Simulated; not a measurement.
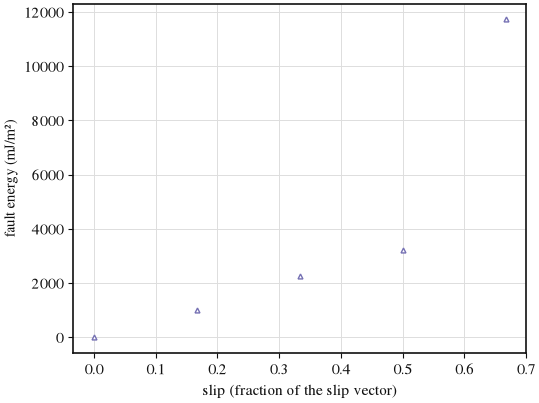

Plotted: fault energy against slip.

Calculation: rigid slide of a crystal across a plane by tilting cell vector c, one fault a cell, unrelaxed, by plane-wave density functional theory with PAW datasets, free energies less that of the undisturbed cell; scalar-relativistic. Level: PBEsol, no spin polarisation.

For which of these solids was it computed?
A. Nb₂O₅, C2/m (No. 12), 13.9 Å³/atom
B. Ge, I4_1/amd (No. 141), 18.4 Å³/atom
C. Si₂Ni, Fm-3m (No. 225), 13.1 Å³/atom

C, Si₂Ni: fault energy from 0.0 mJ/m² to 11722.5 mJ/m². The others give: Nb₂O₅, fault energy from 0.0 mJ/m² to 3850.1 mJ/m²; Ge, fault energy from 0.0 mJ/m² to 6263.4 mJ/m².

For Nb₂O₅, limits of the calculation: odd k mesh can miss points on the zone edge.

For Si₂Ni, limits of the calculation: no spin polarisation, a magnetic state may lie lower.

Time and hardware: 20 of the runs behind this (PBEsol single point; inputs of 8 to 14 atoms) took 15 s to 3.7 min of wall time each (median 30 s), on 2 threads of Arm Neoverse V2 or Intel Xeon Platinum 8259CL (Skylake/Cascade Lake). The hosts were shared with other jobs. The program was a development build.
